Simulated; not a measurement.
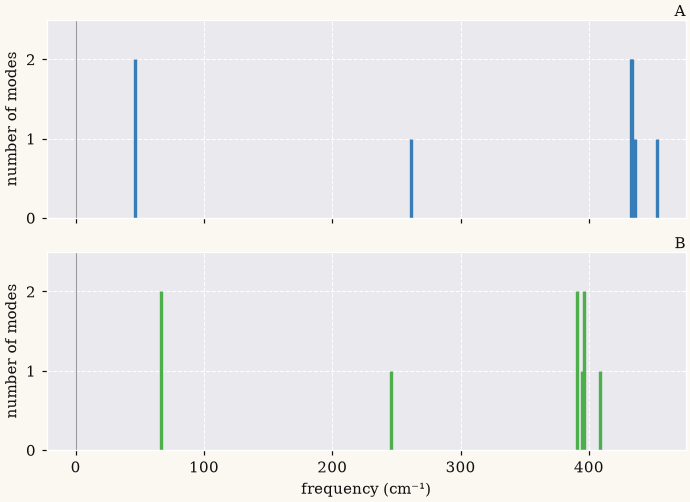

The figure compares two calculations of the zone-centre optical phonon frequencies (the three acoustic modes are left out). The first is for GaP, space group P6_3mc (No. 186).

Cell as given: a = 3.612 Å, b = 3.612 Å, c = 5.989 Å, α = 90.00°, β = 90.00°, γ = 120.00°; 4 atoms.

Calculation: harmonic phonon frequencies at the zone centre with atoms at rest in the given cell, without the long-range term of polar modes, the three translations left out, imaginary frequencies are negative; plane waves with PAW datasets, Γ-centred k mesh. Level: LDA, no spin polarisation.

```
      setting            value
  wave cutoff           420 eV
       k mesh          12×12×6
  occupations            fixed
     pressure           18 GPa
phonon method  linear response
```

In the second, the cell is expanded by 8.2 % in volume, to 18.30 Å³/atom, with shape and atoms relaxed (pressure 7 GPa against 18).

Which of A and B is the second calculation, and what did the change do?

B. The highest mode falls from 452.7 to 408.6 cm⁻¹ (−10 %) and the lowest optical mode rises from 46.4 to 66.3 cm⁻¹ (+43 %). The shift of the highest mode amounts to a Grüneisen parameter of 1.30.

For both, limits of the calculation: response not fully shown to be converged on the k mesh.

Run times: of two timed runs behind this (LDA phonon), the shorter took 5.4 min of wall time and the longer 5.9 min, on one thread of Intel Xeon Platinum 8488C (Sapphire Rapids). Launch command: `dft run input.yaml --threads 1 --pin off --max-ram 3072MiB --backend cpu --events-out ev --progress --plain --runs-dir out`. The hosts were shared, so the times are rough. The program was a development build.
